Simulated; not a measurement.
## Electronic structure of GeAs in real space

Input

```
crystal:
  lattice:
    - [-1.8634613424, 1.8634613424, 3.0199253101]
    - [1.8634613424, -1.8634613424, 3.0199253101]
    - [1.8634613424, 1.8634613424, -3.0199253101]
  atoms:
    - { symbol: Ge, position: [0.997437907, 0.997437907, 0.0] }
    - { symbol: As, position: [0.416562093, 0.416562093, 0.0] }
basis:
  ecutwfc: 420
kpoints:
  mp_grid: { grid: [20, 20, 20] }
hamiltonian:
  xc: pbe
scf:
  occupations: { method: gaussian, width: 0.1 }
output:
  forces: true
  stress: true
  eigenvalues: true
  write_density: true
  write_potential: true
  elf: true
  volumetric_format: npy
relax:
  adjacent_minimum: "off"
  f_tol: 0.01
  max_steps: 80
  cell: { stress_tol: 0.05 }
```

Command:

```sh
dft run input.yaml --threads 1 --pin off --max-ram 2560MiB --backend cpu --events-out ev --progress --plain --runs-dir out
```

Below, planes, directions and counts refer to the conventional cell (a = 3.73 Å, b = 3.73 Å, c = 6.04 Å, α = 90.00°, β = 90.00°, γ = 90.00°).

The fields are those of the run's last geometry, not of the input's.

Space group I4mm; a structure taken from a database or generated by program, which may or may not match a known phase; computed without spin polarisation.

Level of theory: DFT PBE, scalar-relativistic, plane waves, PAW.

Core electrons are frozen (PAW), and the valence fields are smoothed inside the atomic spheres.

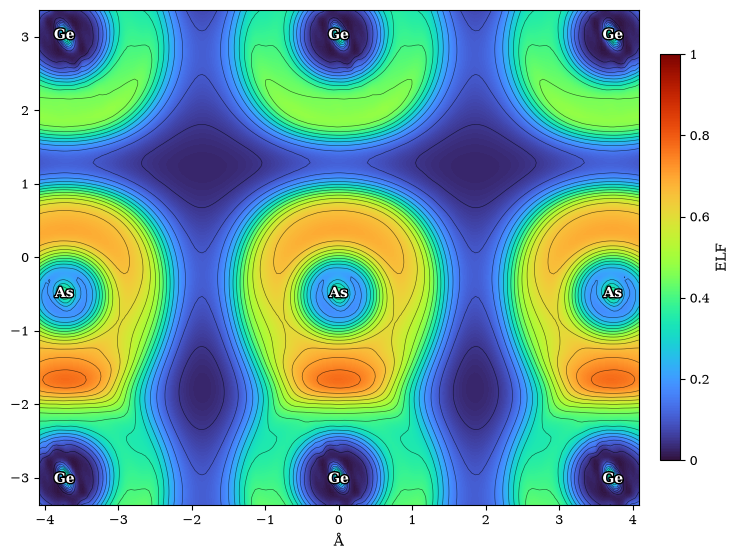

Figure 1. Electron localisation function on the (100) plane of the conventional cell.

### Describe what can be read from this map.

- The section cuts through Ge and As sites.
- Ge–As (2.53 Å): the ELF peaks at about 0.80 between the atoms.

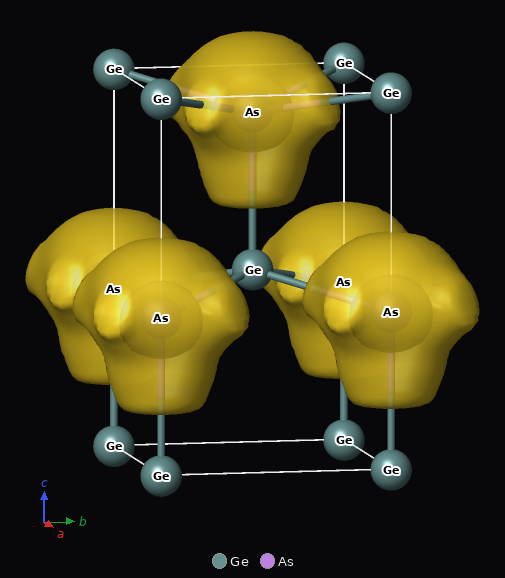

Figure 2. Isosurface of the ELF at 0.55 (yellow), seen slightly off an axis. Core shells and regions of very low density are left out. Sticks mark near contacts.

### What do the ELF domains correspond to?

At this value the surface marks out two regions on As in which the atom's valence shell and bonds are merged, counted in one cell of 4 atoms. Regions shared between cells count once.


 Ge–As (2.68 Å): the ELF is about 0.65 at the midpoint.

### Metal or insulator at this level of theory?

It is gapless in this calculation (a metal or semimetal).

Cost: the PBE cell relaxation behind this (2 atoms in its input) took 8.4 min of wall time on one thread of Intel Xeon at 2.5 GHz (Skylake/Cascade Lake), with a peak memory of 0.84 GiB. The host was shared with other jobs. The program was a development build.
